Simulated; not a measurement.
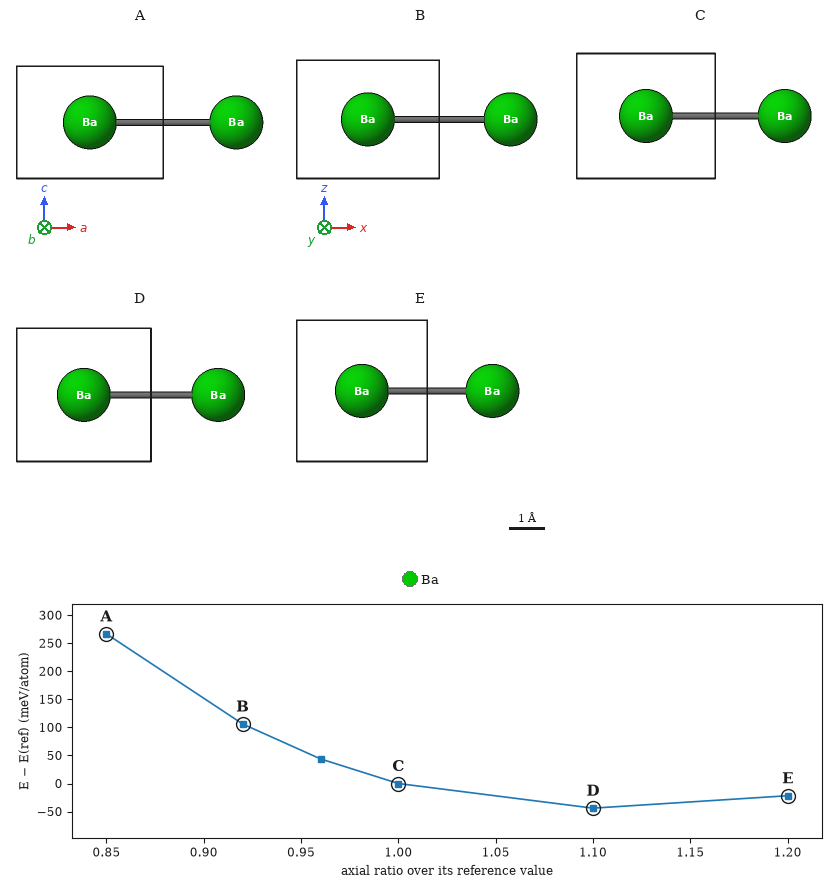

Crystalline Ba (P4/mmm): the ratio of the cell's length along z to its lengths across, counted as 1 for the reference, is changed at fixed volume (a c/a path), with the atoms kept at their fractional coordinates. x, y and z are the Cartesian axes of the input. The lettered frames are marked on the plot. A ball-and-stick model of the cell of the calculation, repeated 2 × 2 × 1 with one cell outlined, seen along the b axis.

Computed with DFT PBEsol, scalar-relativistic, plane waves, PAW. Set-up: plane-wave cutoff 420 eV; k-point mesh 14 × 14 × 14; occupations gaussian; smearing width 0.15 eV; no spin polarisation. Energies (free energies at the smearing named) are counted from the cell as listed in its source, which wasn't relaxed.

Question: Read off the main features of the energy profile.

Answer: Of the computed points the lowest is at the relative ratio 1.10, −44 meV/atom. The distortion keeps the space group P4/mmm. At the relative ratio 1.20 the cell of the drawing goes a 4.000 → 3.764 Å, b 4.000 → 3.764 Å, c 3.606 → 4.072 Å.

The computed points:

```tsv
axial ratio over its reference value	E − E(ref) (meV/atom)
0.85	267
0.92	106
0.96	44
1.00	0
1.10	−44
1.20	−22
```

Cost: 6 of the runs behind this (PBEsol single point) needed 11 to 15 s of wall time each (median 14 s), on one thread (processor not recorded). Launch command: `dft run input.yaml --threads 1 --pin off --max-ram 1228MiB --backend cpu --events-out ev --progress --plain --runs-dir out`. The program was a development build.
